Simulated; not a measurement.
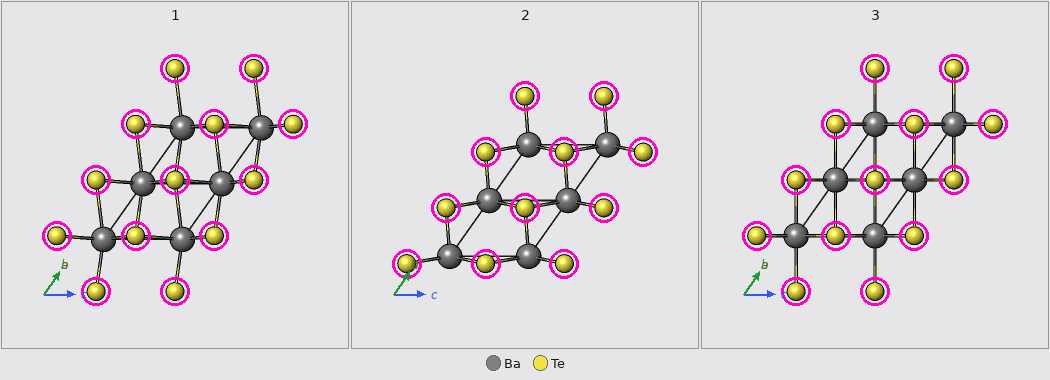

BaTe (Fm-3m, No. 225; 2 atoms in the cell). Atom Te2 is moved over a plane while all other atoms and the cell stay fixed (its periodic images move with it) (x, y and z along the cube axes). First axis: shift of Te2 along the Cartesian direction [1 1 0]. Second axis: shift of Te2 along z. The scan uses a 5 × 5 grid; 9 points were computed and 16 follow by symmetry. Points are written as (first, second). All energies are given in eV per cell relative to the lowest grid point. The reference cell is the one listed in the database, not relaxed at this level. All numbers below come from DFT LDA, scalar-relativistic, plane waves, PAW. Settings: cutoff 420 eV, k-mesh 8×8×8, gaussian smearing 0.05 eV, no spin polarisation.

The numbered pictures are structures from this grid. Rings mark the moved atoms.

> Rank them by energy, lowest first.

3, at (0.000 Å, 0.000 Å): 0.000 eV; 1, at (−0.450 Å, 0.225 Å): 0.342 eV; 2, at (−0.225 Å, −0.450 Å): 0.399 eV.

The map, with the structures marked:

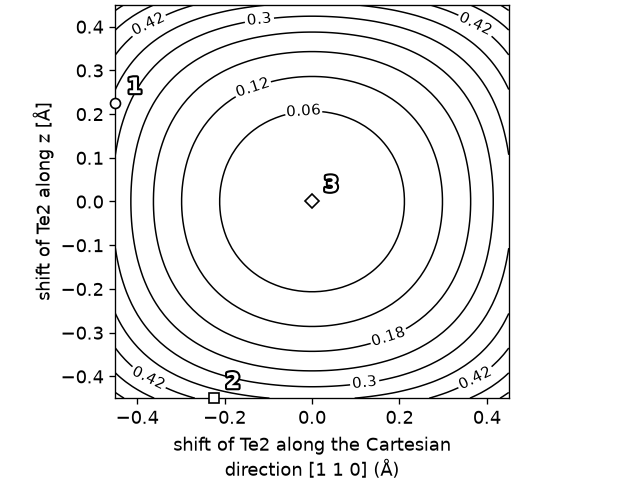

The picture shows contour lines labelled in eV. Between grid points the surface is interpolated.
